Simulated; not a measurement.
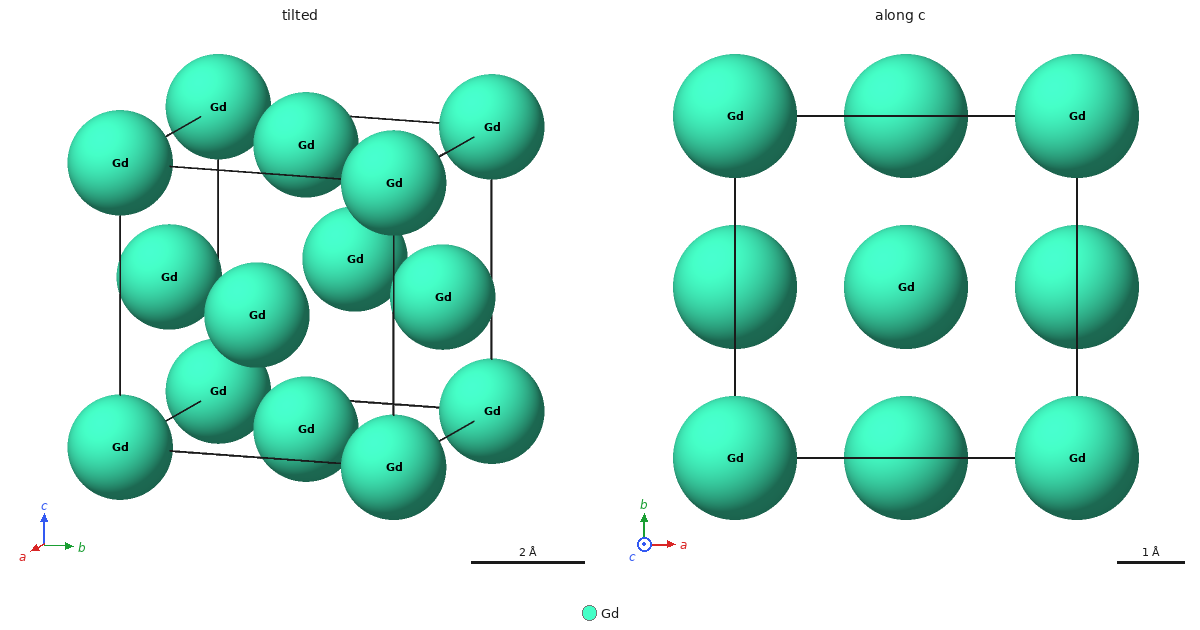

This spheres-only model is shown slightly off an axis and along the c axis. Atoms at the boundary of the conventional unit cell (the box) are drawn once for each face, edge or corner they touch.

**What is the number of atoms per cell?**

4 (gadolinium), counting shared atoms by their share.

**Which of the Bravais lattices applies?**

Face-centred cubic.

**Determine the space group.**

Fm-3m (No. 225), with Gd on 4a.

**Which textbook structure type do you recognise?**

Face-centred cubic (Cu type).

Its origin is a structure listed in the Materials Project. Earlier steps of the study may have refined or changed the cell and positions. An electronic-structure calculation with the program was run on it.

Cost: the run behind this (3 atoms in its input) took 7.7 min of wall time on 2 threads of AMD EPYC 7R43 (Zen 3), with a peak memory of 1.9 GiB. The host was shared, and the program was a development build.
